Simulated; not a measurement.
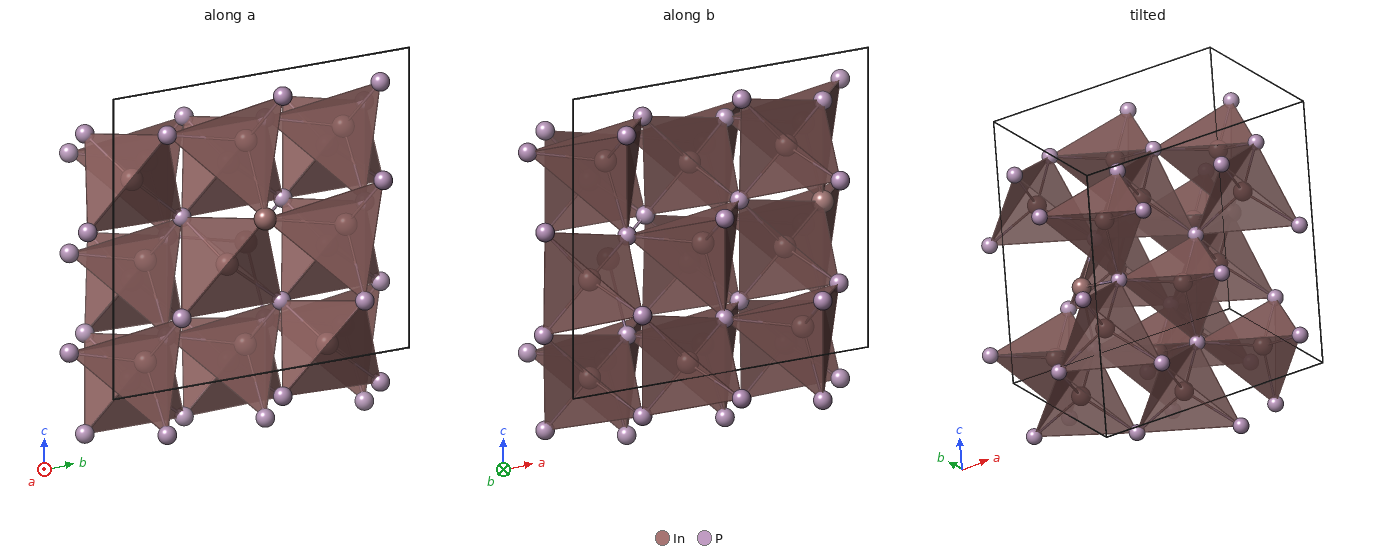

Crystal structure, polyhedral style, seen along the a axis, along the b axis and slightly off an axis. The frame is the simulation cell; atoms at its boundary are shown with their periodic copies. A few atoms beyond the faces are included.

Contacts drawn as bonds: In–In up to 2.92 Å, In–P up to 3.24 Å (cut-off distances).

The composition is In₁₉P₁₇.

Question: What lies around P?

Answer: Four In in a tetrahedral arrangement.

Question: What is the topology of the bonding, in broad terms?

Answer: The bonds build a three-dimensional framework.

Provenance: a structure listed in the Materials Project, repeated into a supercell with a point defect put in. The atoms were relaxed in a fixed cell with the program, DFT PBE, scalar-relativistic, plane waves, PAW.

Cost: the PBE relaxation behind this (36 atoms in its input) needed 2 min of wall time on 4 threads of Intel Xeon Platinum 8259CL (Skylake/Cascade Lake), with a peak memory of 3.6 GiB. The host was shared, so the time is rough. The program was a development build.
